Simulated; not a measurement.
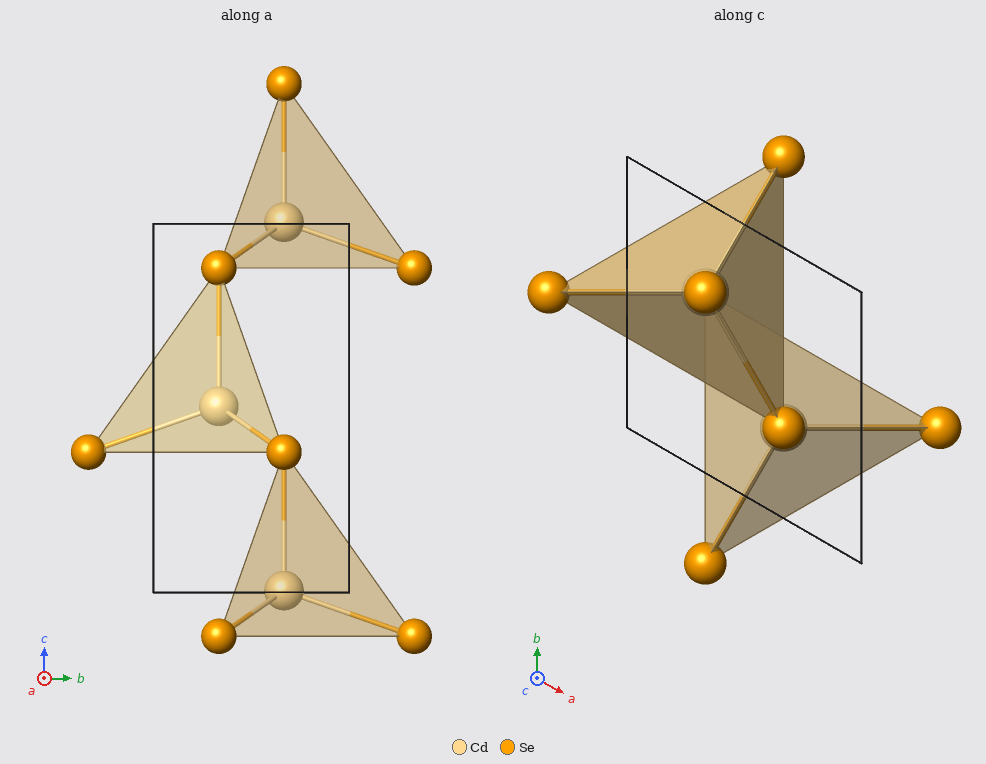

The crystal in a polyhedral representation, seen along the a axis and along the c axis. The box is the conventional unit cell; atoms on or close to its faces, edges and corners are drawn wherever they repeat. Some neighbours outside the box are added.

CdSe, space group P6_3mc (No. 186), a = 4.38 Å, b = 4.38 Å, c = 7.15 Å, α = 90.00°, β = 90.00°, γ = 120.00°.

Method used: DFT PBE, scalar-relativistic, plane waves, PAW. It ran with plane-wave cutoff 420 eV, k-grid 12×12×6, no spin polarisation.

**What is the electronic character?**

A semiconductor at this level, with a gap of 0.54 eV on the k-mesh (the true edges may lie between mesh points, so the gap can be somewhat smaller).

**Would the cell expand or shrink if it could?**

The computed pressure is 0.0 GPa, close to zero.

The cell started as a structure as deposited in the Crystallography Open Database. Earlier steps of the study may have refined or changed the cell and positions. An electronic-structure calculation with the program was run on it.

Cost: the run behind this (4 atoms in its input, 2 SCF iterations) took 2.1 min on one thread of Intel Xeon Platinum 8259CL (Skylake/Cascade Lake), with a peak memory of 1.7 GiB. The host was shared, and the program was a development build.
